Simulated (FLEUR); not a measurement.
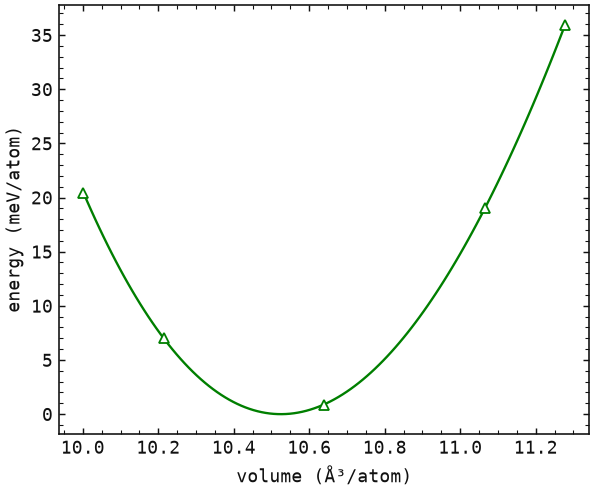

The picture above shows the energy against volume.

How it was computed, with FLEUR MaX-R8.1 (later development tree): all-electron LAPW DFT, collinear spins; energies at scaled volumes of the given cell, shape and fractions fixed, counted from the fit's minimum, third-order Birch-Murnaghan fit. Level: SCAN, collinear spin.

> For which of these solids was it computed?
A. V, Im-3m (No. 229)
B. CoSi₂, Fm-3m (No. 225)
C. Co, P6_3/mmc (No. 194)

C, Co: energy from 0.86 meV/atom to 35.96 meV/atom, V0 10.53 Å³/atom, B0 235 GPa. The others give: V, energy from 0.36 meV/atom to 82.92 meV/atom, V0 13.25 Å³/atom, B0 190 GPa; CoSi₂, energy from 0.83 meV/atom to 55.78 meV/atom, V0 12.42 Å³/atom, B0 197 GPa.

For Co, limits of the calculation: the atomic fractions, and in a volume scan the shape, are frozen while scaling, which makes layered, chain and framework solids too stiff.
